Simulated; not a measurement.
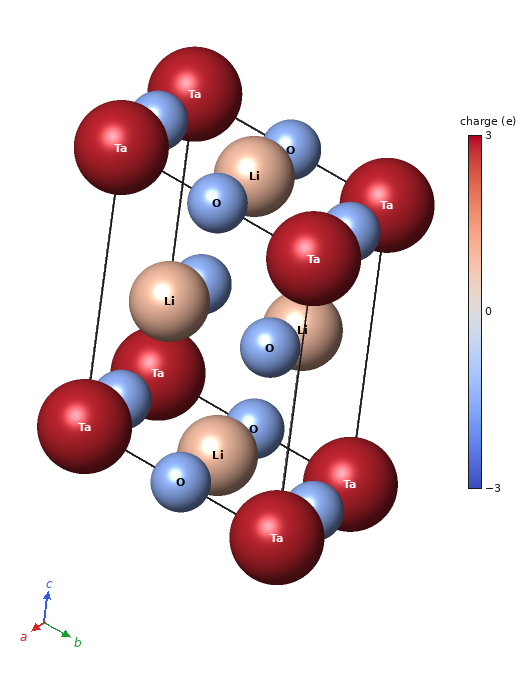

Spheres-only representation of a periodic structure, projected slightly off an axis. One cell (the run's own, in a reduced setting) is framed, with atoms on its boundary repeated. The atoms of this Li3TaO4 cell are coloured by their Bader charge.

The calculation used an electronic-structure code, DFT PBEsol, scalar-relativistic, plane waves, PAW, with an energy cutoff of 420 eV, k-points about 0.22 Å⁻¹ apart, Gaussian smearing of 0.02 eV, no spin polarisation.

Interpret the colouring.

Most positive: Ta; most negative: O. Charges: about Li +0.9 e; Ta +2.8 e; O -1.4 e.

The starting point was a structure listed in the Materials Project. Earlier steps of the study may have refined or changed the cell and positions. It was run through an electronic-structure code as a DFT input.

Cost: the PBEsol single point behind this (8 atoms in its input) needed 42 s on 2 threads of Intel Xeon 6975P-C (Granite Rapids), with a peak memory of 0.75 GiB. The host was shared, so the time is rough. The program was a development build.
